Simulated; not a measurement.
**Geometry relaxation, with input and output: KIO$_{3}$ (part 1 of 2)**

KIO$_{3}$ (20 atoms in the cell), computed with DFT, PBE, plane-wave PAW, default files, scalar-relativistic.

The structure derives from an entry of the Crystallography Open Database. The run did not end well.

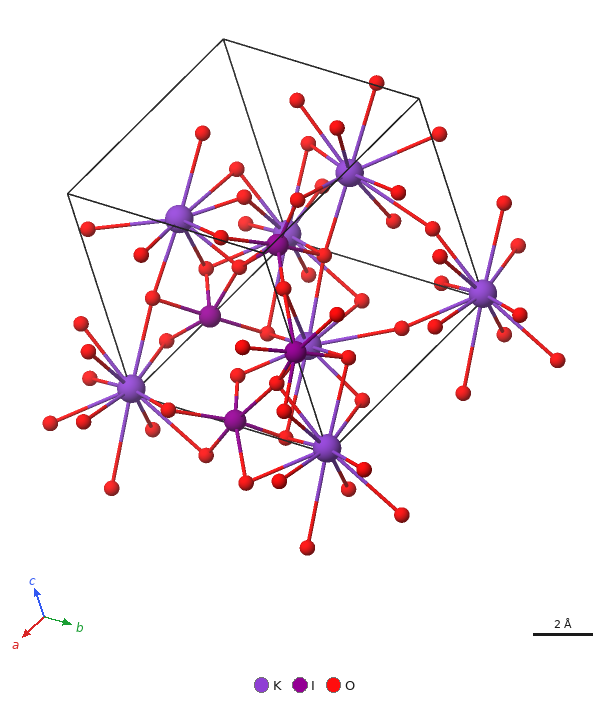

Figure 1. The input geometry (ball-and-stick view of the cell of the calculation, seen at an oblique angle; bonded neighbours outside the cell are drawn too).

**Input file**
```yaml
crystal:
  lattice:
    - [7.6897371469, 0.0, 0.0]
    - [-2.5099280802, 7.2889602847, 0.0]
    - [-2.5505556256, -3.5781597882, 6.343610434]
  atoms:
    - { symbol: K, position: [0.505, 0.009, 0.494] }
    - { symbol: K, position: [0.505, 0.504, 0.008] }
    - { symbol: K, position: [0.996, 0.999, 0.023] }
    - { symbol: K, position: [0.011, 0.483, 0.484] }
    - { symbol: I, position: [0.993, 0.992, 0.498] }
    - { symbol: I, position: [0.508, 0.008, 0.01] }
    - { symbol: I, position: [0.987, 0.518, 0.011] }
    - { symbol: I, position: [0.496, 0.508, 0.506] }
    - { symbol: O, position: [0.468, 0.671, 0.757] }
    - { symbol: O, position: [0.259, 0.012, 0.733] }
    - { symbol: O, position: [0.733, 0.979, 0.266] }
    - { symbol: O, position: [0.232, 0.445, 0.231] }
    - { symbol: O, position: [0.984, 0.819, 0.284] }
    - { symbol: O, position: [0.781, 0.375, 0.034] }
    - { symbol: O, position: [0.789, 0.542, 0.779] }
    - { symbol: O, position: [0.45, 0.197, 0.267] }
    - { symbol: O, position: [0.244, 0.113, 0.433] }
    - { symbol: O, position: [0.734, 0.74, 0.54] }
    - { symbol: O, position: [0.27, 0.796, 0.001] }
    - { symbol: O, position: [0.982, 0.284, 0.764] }
kpoints:
  mp_grid: { grid: [4, 4, 4] }
scf:
  occupations: { method: fermi_dirac, width: 0.02 }
hamiltonian:
  xc: pbe
  pseudopotentials: { kind: paw }
output:
  forces: true
  stress: true
  populations: true
  efg:
    quadrupole_moments_barn: { K: 0.0603, I: -0.68822, O: -0.02558 }
    contact_densities: true
relax:
  f_tol: 0.02
  max_steps: 60
```

Run on 1 thread of Intel Xeon @ 2.50GHz (Skylake/Cascade Lake), 64 GiB of memory available, shared host.

Command:
```bash
dft run input.yaml --threads 1 --pin off --max-ram 3072MiB --backend cpu --events-out ev --progress --plain --runs-dir out
```

**What the program printed**
```
Warning: output.stress: scf.convergence.dr2_threshold = 1e-7 eV (the SCF's general default) is looser than the 2e-9 eV advised for a printed stress (1e-10 eV for each atom of the cell: 20). What an SCF threshold leaves in a stress goes as its square root, and in the free energy as the threshold itself, and one threshold admits the most on a small cell: of the crystals measured, under no hybrid functional and no lock of the moments, on runs that ended without the residual-converged pass, on stresses that held no estimate of that error, the worst erred by over 100 MPa in a component at 1e-7 eV an atom and by under 5 at 1e-10. Every solve of this run answers to scf.convergence.dr2_threshold, and the tensor of one is reported: a single SCF on the reported geometry and on this run's grids (its basis.xc_grid and basis.ecutrho_ratio typed), with scf.convergence.dr2_threshold at 2e-9 eV or tighter, prints it and tightens no other solve. Else set scf.convergence.dr2_threshold to 2e-9 eV or tighter. The threshold is an SCF's pass mark: one that does not reach it within its budget of iterations ends unconverged, or closes short of it on a stop that the run arms, and scf.convergence.dr2_threshold's page says what that costs each kind of run
I: output.efg is read without spin–orbit coupling, which moves field gradients at and beside such atoms by some per cent and up to a factor of two; PAW files take it under magnetization.noncollinear and magnetization.spin_orbit
Engine: dft, x86_64-unknown-linux-gnu
Pseudopotentials: kind: paw
Pseudopotential: K, paw, valence charge 9, recommended cutoff 420 eV (normal), K.paw
Pseudopotential: I, paw, valence charge 17, recommended cutoff 420 eV (normal), I.paw
Pseudopotential: O, paw, valence charge 6, recommended cutoff 420 eV (normal), O.paw
Functional definition: PBE
  parameter kappa = 0.804
  parameter beta = 0.06672455060314922
  exchange = pbe_x(kappa = kappa, mu = beta*pi^2/3)
  correlation = pbe_c(beta = beta)
Crystal: 20 atoms, lattice volume = 355.561 Å³
Basis set: ecut = 420 eV, 6911 PW (Γ), exchange–correlation on 108×108×108 points (8 copies of the dense FFT grid, shifted against one another)
Bands: 108, of which v1, the nominal top of the filled ones, is band 88 counted from 1 (87 counted from 0)
Symmetry: 1 space group operations
Space group: P1 (ITA 1), of the structure as read, at distance tolerance 7.1e-5 Å
k-points: 36 of 64 (time reversal used)
Non-local potential: K, projectors of the file, l = 0: 3, l = 1: 2, l = 2: 2
Non-local potential: I, projectors of the file, l = 0: 2, l = 1: 2, l = 2: 2, l = 3: 2
Non-local potential: O, projectors of the file, l = 0: 2, l = 1: 2, l = 2: 1
PAW form: soft (Blöchl's): semilocal exchange-correlation on the pseudo side does not see the compensation charge
PAW one-centre angular grid: K, 110 points (default); XC on 64 Gauss nodes
PAW one-centre angular grid: I, 590 points (default); XC on 64 Gauss nodes
PAW one-centre angular grid: O, 110 points (default); XC on 64 Gauss nodes
Initial density: superposition of atomic densities (neutral atoms: chi_scale 0, normalization atom), corrected by the library's trained network
Initial wavefunctions: pseudopotential atomic-orbital guess
Functional: x = pbe(κ = 0.804, μ = 0.2195149727645171), c = pbe(β = 0.06672455060314922)
SCF iter   1: F=—  HF=-42991.504819 eV  |F-HF|=—  |Δ(HF+E_count)|=         —  Δρ=1.13e-2  dr2=4.22e-1  ethr=1.77e-3  ⟨swp⟩=6.5  Hψ=16959  notcnv=0  defer=259
preconditioner: auto → Resta (q_TF=auto, 2.427 Å⁻¹)  ε∞=4.1  [insulator: Δε(μ)=0.227 eV  Ē_g=12.692 eV  σ=0.020 eV  W_gap=0.99  n_scr=80 (ndim 8)  ℏωp=22.3 eV  f_vac=0.099  D(μ)=0.02/eV (n_scr^D=0)  ε∞_Penn≈4.1]
SCF iter   2: F=—  HF=-42991.519308 eV  |F-HF|=—  |Δ(HF+E_count)|=   1.45e-2  Δρ=1.50e-2  dr2=1.06e0  ethr=2.40e-4  ⟨swp⟩=3.0  Hψ=6944  notcnv=0  defer=445  recentre
preconditioner: auto → LDOS  [metal: Δε(μ)=0.019 eV  Ē_g=12.685 eV  σ=0.020 eV  W_gap=0.24  n_scr=80 (ndim 8)  ℏωp=22.3 eV  f_vac=0.099  D(μ)=4.67/eV (n_scr^D=18)  β→1.0]
SCF iter   3: F=—  HF=-42991.467633 eV  |F-HF|=—  |Δ(HF+E_count)|=   5.17e-2  Δρ=7.42e-3  dr2=2.00e-1  ethr=2.40e-4  ⟨swp⟩=3.0  Hψ=6183  notcnv=0  defer=445
SCF iter   4: F=—  HF=-42991.443072 eV  |F-HF|=—  |Δ(HF+E_count)|=   2.46e-2  Δρ=1.32e-3  dr2=6.55e-3  ethr=1.14e-4  ⟨swp⟩=2.0  Hψ=4770  notcnv=0  defer=449
SCF iter   5: F=—  HF=-42991.442122 eV  |F-HF|=—  |Δ(HF+E_count)|=   9.50e-4  Δρ=7.35e-4  dr2=1.81e-3  ethr=3.72e-6  ⟨swp⟩=2.1  Hψ=6159  notcnv=0  defer=449
SCF iter   6: F=—  HF=-42991.441996 eV  |F-HF|=—  |Δ(HF+E_count)|=   1.26e-4  Δρ=4.10e-4  dr2=5.68e-4  ethr=1.03e-6  ⟨swp⟩=2.0  Hψ=4969  notcnv=0  defer=449
SCF iter   7: F=—  HF=-42991.441984 eV  |F-HF|=—  |Δ(HF+E_count)|=   1.21e-5  Δρ=1.76e-4  dr2=1.14e-4  ethr=3.23e-7  ⟨swp⟩=2.0  Hψ=4922  notcnv=0  defer=449
SCF iter   8: F=—  HF=-42991.441974 eV  |F-HF|=—  |Δ(HF+E_count)|=   9.92e-6  Δρ=8.64e-5  dr2=2.15e-5  ethr=6.48e-8  ⟨swp⟩=2.0  Hψ=4301  notcnv=0  defer=449
SCF iter   9: F=—  HF=-42991.441975 eV  |F-HF|=—  |Δ(HF+E_count)|=   1.00e-6  Δρ=5.20e-5  dr2=1.02e-5  ethr=5.68e-9  ⟨swp⟩=4.0  Hψ=12675  notcnv=0
SCF iter  10: F=-42991.441973 eV  HF=-42991.441974 eV  |F-HF|=7.57e-7  |Δ(HF+E_count)|=   6.65e-7  Δρ=1.98e-5  dr2=1.33e-6  ethr=5.68e-9  ⟨swp⟩=4.0  Hψ=11537  notcnv=0
SCF 1 converged in 10 iterations: F = -42991.441973 eV  dr2 = 1.33e-6
  greatest PAW one-centre occupation: 0.999 electrons in one spin orbital (limit 2), on the I atom at site 4 (counted from 0), in its partial waves of l = 2
relax step   1: F+E_penalty+E_count = -42991.44197336 eV  Δ(F+E_penalty+E_count) = +0.000e0 eV  max|allowed force component| = 5.129e0 eV/Å  Δτ_max = 0.0000 Å  (10 SCF iters, dr2 threshold 1.00e-5 eV, accepted)
Initial density: handed on by an earlier stage of this run
Initial wavefunctions: those handed on with the density
iter 1 solved again at ethr=4.32e-4 eV; its pass at ethr=3.10e-3 eV (dr2=7.59e-1 eV) is discarded
SCF iter   1: F=—  HF=-42995.572418 eV  |F-HF|=—  |Δ(HF+E_count)|=         —  Δρ=2.00e-2  dr2=7.41e-1  ethr=4.32e-4  ⟨swp⟩=1.4  Hψ=15600  notcnv=0  defer=497
preconditioner: auto → Resta (q_TF=auto, 2.427 Å⁻¹)  ε∞=4.0  [insulator: Δε(μ)=0.628 eV  Ē_g=12.945 eV  σ=0.020 eV  W_gap=1.00  n_scr=80 (ndim 8)  ℏωp=22.3 eV  f_vac=0.098  D(μ)=0.00/eV (n_scr^D=0)  ε∞_Penn≈4.0]
SCF iter   2: F=—  HF=-42995.456799 eV  |F-HF|=—  |Δ(HF+E_count)|=   1.16e-1  Δρ=1.04e-2  dr2=2.31e-1  ethr=4.21e-4  ⟨swp⟩=2.6  Hψ=5333  notcnv=0  defer=497
SCF iter   3: F=—  HF=-42995.437435 eV  |F-HF|=—  |Δ(HF+E_count)|=   1.94e-2  Δρ=6.32e-3  dr2=1.26e-1  ethr=1.31e-4  ⟨swp⟩=3.0  Hψ=6492  notcnv=0  defer=527
SCF iter   4: F=—  HF=-42995.424892 eV  |F-HF|=—  |Δ(HF+E_count)|=   1.25e-2  Δρ=3.07e-3  dr2=3.84e-2  ethr=7.18e-5  ⟨swp⟩=3.1  Hψ=6146  notcnv=0  defer=520
SCF iter   5: F=—  HF=-42995.420066 eV  |F-HF|=—  |Δ(HF+E_count)|=   4.83e-3  Δρ=9.00e-4  dr2=2.35e-3  ethr=2.18e-5  ⟨swp⟩=2.5  Hψ=4817  notcnv=0  defer=516
SCF iter   6: F=—  HF=-42995.420864 eV  |F-HF|=—  |Δ(HF+E_count)|=   7.98e-4  Δρ=7.05e-4  dr2=1.90e-3  ethr=1.33e-6  ⟨swp⟩=2.0  Hψ=5932  notcnv=0  defer=516
SCF iter   7: F=—  HF=-42995.420709 eV  |F-HF|=—  |Δ(HF+E_count)|=   1.55e-4  Δρ=1.85e-4  dr2=1.11e-4  ethr=1.08e-6  ⟨swp⟩=2.0  Hψ=4666  notcnv=0  defer=516
SCF iter   8: F=—  HF=-42995.420767 eV  |F-HF|=—  |Δ(HF+E_count)|=   5.78e-5  Δρ=1.17e-4  dr2=4.87e-5  ethr=5.68e-8  ⟨swp⟩=2.2  Hψ=12324  notcnv=0
SCF iter   9: F=-42995.420778 eV  HF=-42995.420776 eV  |F-HF|=1.89e-6  |Δ(HF+E_count)|=   9.19e-6  Δρ=4.34e-5  dr2=6.35e-6  ethr=2.77e-8  ⟨swp⟩=4.0  Hψ=10757  notcnv=0
SCF 2 converged in 9 iterations: F = -42995.420778 eV  dr2 = 6.35e-6
  greatest PAW one-centre occupation: 0.999 electrons in one spin orbital (limit 2), on the I atom at site 6 (counted from 0), in its partial waves of l = 2
relax step   2: F+E_penalty+E_count = -42995.42077759 eV  Δ(F+E_penalty+E_count) = -3.979e0 eV  max|allowed force component| = 2.877e0 eV/Å  Δτ_max = 0.1948 Å  (9 SCF iters, dr2 threshold 1.00e-4 eV, accepted)
iter 1 solved again at ethr=4.09e-4 eV; its pass at ethr=3.10e-3 eV (dr2=7.19e-1 eV) is discarded
SCF iter   1: F=—  HF=-42998.047388 eV  |F-HF|=—  |Δ(HF+E_count)|=         —  Δρ=2.23e-2  dr2=7.05e-1  ethr=4.09e-4  ⟨swp⟩=1.5  Hψ=15777  notcnv=0  defer=465
preconditioner: auto → Resta (q_TF=auto, 2.427 Å⁻¹)  ε∞=3.8  [insulator: Δε(μ)=0.972 eV  Ē_g=13.358 eV  σ=0.020 eV  W_gap=1.00  n_scr=80 (ndim 8)  ℏωp=22.3 eV  f_vac=0.096  D(μ)=0.00/eV (n_scr^D=0)  ε∞_Penn≈3.8]
SCF iter   2: F=—  HF=-42997.957269 eV  |F-HF|=—  |Δ(HF+E_count)|=   9.01e-2  Δρ=1.08e-2  dr2=1.87e-1  ethr=4.01e-4  ⟨swp⟩=2.9  Hψ=5351  notcnv=0  defer=465
SCF iter   3: F=—  HF=-42997.943974 eV  |F-HF|=—  |Δ(HF+E_count)|=   1.33e-2  Δρ=5.32e-3  dr2=5.89e-2  ethr=1.06e-4  ⟨swp⟩=3.0  Hψ=4971  notcnv=0  defer=527
SCF iter   4: F=—  HF=-42997.940049 eV  |F-HF|=—  |Δ(HF+E_count)|=   3.93e-3  Δρ=2.10e-3  dr2=1.60e-2  ethr=3.35e-5  ⟨swp⟩=3.0  Hψ=6656  notcnv=0  defer=528
SCF iter   5: F=—  HF=-42997.937790 eV  |F-HF|=—  |Δ(HF+E_count)|=   2.26e-3  Δρ=7.15e-4  dr2=1.49e-3  ethr=9.11e-6  ⟨swp⟩=2.0  Hψ=5590  notcnv=0  defer=528
SCF iter   6: F=—  HF=-42997.938157 eV  |F-HF|=—  |Δ(HF+E_count)|=   3.67e-4  Δρ=4.42e-4  dr2=6.66e-4  ethr=8.48e-7  ⟨swp⟩=2.0  Hψ=5638  notcnv=0  defer=528
SCF iter   7: F=—  HF=-42997.938126 eV  |F-HF|=—  |Δ(HF+E_count)|=   3.15e-5  Δρ=1.33e-4  dr2=6.17e-5  ethr=5.68e-8  ⟨swp⟩=3.0  Hψ=14737  notcnv=0
SCF iter   8: F=-42997.938142 eV  HF=-42997.938159 eV  |F-HF|=1.67e-5  |Δ(HF+E_count)|=   3.29e-5  Δρ=9.00e-5  dr2=3.00e-5  ethr=3.50e-8  ⟨swp⟩=4.0  Hψ=11395  notcnv=0
SCF 3 converged in 8 iterations: F = -42997.938142 eV  dr2 = 3.00e-5
relax step   3: F+E_penalty+E_count = -42997.93814195 eV  Δ(F+E_penalty+E_count) = -2.517e0 eV  max|allowed force component| = 2.484e0 eV/Å  Δτ_max = 0.1950 Å  (8 SCF iters, dr2 threshold 1.00e-4 eV, accepted)
iter 1 solved again at ethr=6.20e-4 eV; its pass at ethr=3.10e-3 eV (dr2=1.09e0 eV) is discarded
SCF iter   1: F=—  HF=-42999.862689 eV  |F-HF|=—  |Δ(HF+E_count)|=         —  Δρ=2.51e-2  dr2=1.09e0  ethr=6.20e-4  ⟨swp⟩=1.0  Hψ=15640  notcnv=0  defer=493
preconditioner: auto → Resta (q_TF=auto, 2.427 Å⁻¹)  ε∞=3.6  [insulator: Δε(μ)=1.751 eV  Ē_g=13.704 eV  σ=0.020 eV  W_gap=1.00  n_scr=80 (ndim 8)  ℏωp=22.3 eV  f_vac=0.092  D(μ)=0.00/eV (n_scr^D=0)  ε∞_Penn≈3.6]
SCF iter   2: F=—  HF=-42999.717452 eV  |F-HF|=—  |Δ(HF+E_count)|=   1.45e-1  Δρ=1.30e-2  dr2=2.55e-1  ethr=6.20e-4  ⟨swp⟩=3.0  Hψ=5785  notcnv=0  defer=493
SCF iter   3: F=—  HF=-42999.701602 eV  |F-HF|=—  |Δ(HF+E_count)|=   1.58e-2  Δρ=6.30e-3  dr2=9.61e-2  ethr=1.45e-4  ⟨swp⟩=3.0  Hψ=5846  notcnv=0  defer=546
SCF iter   4: F=—  HF=-42999.693255 eV  |F-HF|=—  |Δ(HF+E_count)|=   8.35e-3  Δρ=1.80e-3  dr2=1.11e-2  ethr=5.46e-5  ⟨swp⟩=3.1  Hψ=5688  notcnv=0  defer=547
SCF iter   5: F=—  HF=-42999.692345 eV  |F-HF|=—  |Δ(HF+E_count)|=   9.10e-4  Δρ=7.95e-4  dr2=2.08e-3  ethr=6.29e-6  ⟨swp⟩=2.2  Hψ=6040  notcnv=0  defer=542
SCF iter   6: F=—  HF=-42999.692466 eV  |F-HF|=—  |Δ(HF+E_count)|=   1.20e-4  Δρ=3.50e-4  dr2=3.85e-4  ethr=1.18e-6  ⟨swp⟩=2.0  Hψ=5370  notcnv=0  defer=542
SCF iter   7: F=—  HF=-42999.692537 eV  |F-HF|=—  |Δ(HF+E_count)|=   7.10e-5  Δρ=1.92e-4  dr2=1.18e-4  ethr=2.19e-7  ⟨swp⟩=2.0  Hψ=5656  notcnv=0  defer=542
SCF iter   8: F=-42999.692564 eV  HF=-42999.692561 eV  |F-HF|=2.56e-6  |Δ(HF+E_count)|=   2.44e-5  Δρ=5.67e-5  dr2=1.12e-5  ethr=5.68e-8  ⟨swp⟩=3.0  Hψ=12156  notcnv=0
SCF 4 converged in 8 iterations: F = -42999.692564 eV  dr2 = 1.12e-5
relax step   4: F+E_penalty+E_count = -42999.69256354 eV  Δ(F+E_penalty+E_count) = -1.754e0 eV  max|allowed force component| = 1.983e0 eV/Å  Δτ_max = 0.2000 Å  (8 SCF iters, dr2 threshold 1.00e-4 eV, accepted)
iter 1 solved again at ethr=3.87e-4 eV; its pass at ethr=3.10e-3 eV (dr2=6.82e-1 eV) is discarded
SCF iter   1: F=—  HF=-43000.493081 eV  |F-HF|=—  |Δ(HF+E_count)|=         —  Δρ=1.89e-2  dr2=6.81e-1  ethr=3.87e-4  ⟨swp⟩=1.0  Hψ=15253  notcnv=0  defer=521
preconditioner: auto → Resta (q_TF=auto, 2.427 Å⁻¹)  ε∞=3.6  [insulator: Δε(μ)=2.430 eV  Ē_g=13.858 eV  σ=0.020 eV  W_gap=1.00  n_scr=80 (ndim 8)  ℏωp=22.3 eV  f_vac=0.093  D(μ)=0.00/eV (n_scr^D=0)  ε∞_Penn≈3.6]
SCF iter   2: F=—  HF=-43000.392485 eV  |F-HF|=—  |Δ(HF+E_count)|=   1.01e-1  Δρ=9.94e-3  dr2=1.66e-1  ethr=3.87e-4  ⟨swp⟩=3.0  Hψ=5600  notcnv=0  defer=521
SCF iter   3: F=—  HF=-43000.383635 eV  |F-HF|=—  |Δ(HF+E_count)|=   8.85e-3  Δρ=5.04e-3  dr2=8.85e-2  ethr=9.40e-5  ⟨swp⟩=3.0  Hψ=5844  notcnv=0  defer=526
SCF iter   4: F=—  HF=-43000.369527 eV  |F-HF|=—  |Δ(HF+E_count)|=   1.41e-2  Δρ=1.14e-3  dr2=4.75e-3  ethr=5.03e-5  ⟨swp⟩=3.0  Hψ=5119  notcnv=0  defer=530
SCF iter   5: F=—  HF=-43000.369755 eV  |F-HF|=—  |Δ(HF+E_count)|=   2.28e-4  Δρ=6.75e-4  dr2=1.43e-3  ethr=2.70e-6  ⟨swp⟩=2.2  Hψ=6243  notcnv=0  defer=523
SCF iter   6: F=—  HF=-43000.369738 eV  |F-HF|=—  |Δ(HF+E_count)|=   1.74e-5  Δρ=2.34e-4  dr2=1.31e-4  ethr=8.10e-7  ⟨swp⟩=2.0  Hψ=5222  notcnv=0  defer=523
SCF iter   7: F=—  HF=-43000.369861 eV  |F-HF|=—  |Δ(HF+E_count)|=   1.23e-4  Δρ=1.45e-4  dr2=7.06e-5  ethr=7.46e-8  ⟨swp⟩=2.0  Hψ=5585  notcnv=0  defer=523
SCF iter   8: F=-43000.369857 eV  HF=-43000.369854 eV  |F-HF|=2.86e-6  |Δ(HF+E_count)|=   6.44e-6  Δρ=3.45e-5  dr2=3.60e-6  ethr=4.01e-8  ⟨swp⟩=4.0  Hψ=11143  notcnv=0
SCF 5 converged in 8 iterations: F = -43000.369857 eV  dr2 = 3.60e-6
relax step   5: F+E_penalty+E_count = -43000.36985717 eV  Δ(F+E_penalty+E_count) = -6.773e-1 eV  max|allowed force component| = 6.512e-1 eV/Å  Δτ_max = 0.2000 Å  (8 SCF iters, dr2 threshold 1.00e-4 eV, accepted)
iter 1 solved again at ethr=1.81e-4 eV; its pass at ethr=3.10e-3 eV (dr2=3.19e-1 eV) is discarded
```

The run behind this (20 atoms in its input) was stopped at its time limit after 14 min of wall time on one thread of Intel Xeon Platinum 8259CL (Skylake/Cascade Lake). The machine was shared, so the time is rough. The program was a development build.
